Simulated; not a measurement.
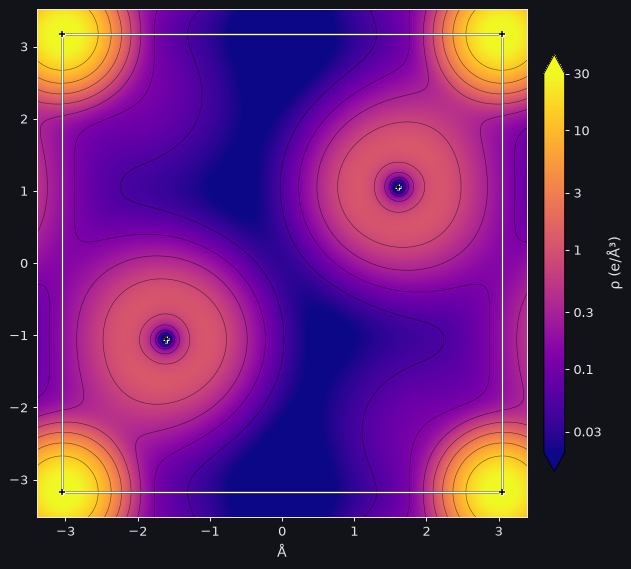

The valence pseudo-density on a plane through atoms (crosses mark nuclei in the plane).

The calculation used Kohn-Sham DFT of a periodic cell, r2SCAN, built-in PAW.

Candidates:
A. HfS₂, a = 3.66 Å, b = 3.66 Å, c = 6.10 Å, α = 90.00°, β = 90.00°, γ = 120.00°. Space group P-3m1; a structure from a database of computed crystals, not necessarily the ambient phase.
B. Si₂W, a = 3.19 Å, b = 3.19 Å, c = 7.78 Å, α = 90.00°, β = 90.00°, γ = 90.00°. Space group I4/mmm; computed pressure about 4 GPa in this cell.
C. Te₂Pt, a = 3.96 Å, b = 3.96 Å, c = 5.13 Å, α = 90.00°, β = 90.00°, γ = 120.00°. Space group P-3m1; not relaxed (largest force 1.4 eV/Å); computed pressure about 13 GPa in this cell.

Q: Which system is this?

A: Candidate A: HfS₂ on the (110) plane of the conventional cell, which holds Hf and S. Hf–S (2.56 Å): ρ is about 0.46 e/Å³ halfway.

Cost: 3 timed runs behind this (r2SCAN single point; inputs of 3 atoms) took 6.4 to 12 s of wall time each, on 2 threads of Intel Xeon at 2.7 GHz. The hosts were shared with other jobs. The program was a development build.
